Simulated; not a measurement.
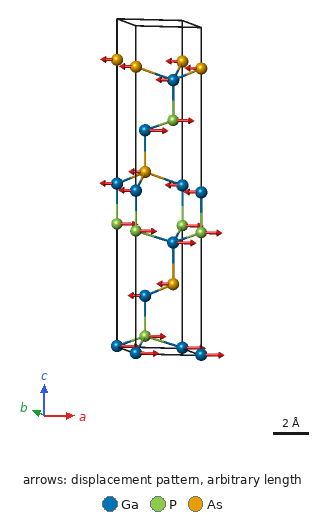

The lowest optical mode of crystalline Ga2AsP, space group R3m (No. 160), at the zone centre. The red arrows give the relative displacements of the atoms. A ball-and-stick model of the conventional cell (3 times the calculation's cell), seen slightly off an axis. Lengths and directions refer to the drawn axes.

Theory: DFT LDA, scalar-relativistic, plane waves, PAW. (plane-wave cutoff 420 eV; k-point mesh 12 × 12 × 12; occupations fixed; no spin polarisation)

Frequencies are those without the non-analytic (LO–TO) term.

Is the structure stable against all modes at this point?

Answer. Yes: this softest mode has a real frequency, and so have all others here. That speaks for this wave vector alone: the rest of the zone isn't judged here. This is the E mode (doubly degenerate; one member of the set is drawn) at 2.06 THz, the lowest optical level, infrared- and Raman-active by symmetry. All motion is along a; it mainly bends the Ga–P, As–Ga bonds; the kinetic energy is shared as Ga 64 %, As 20 %, P 16 %.

Time and hardware: the LDA phonon run behind this took 12 min on 2 threads of Intel Xeon 6975P-C (Granite Rapids), with a peak memory of 4.2 GiB. The command was `dft run input.yaml --threads 2 --pin off --max-ram 6144MiB --backend cpu --events-out ev --progress --plain --runs-dir out`. The host was shared, so the time is rough. The program was a development build.
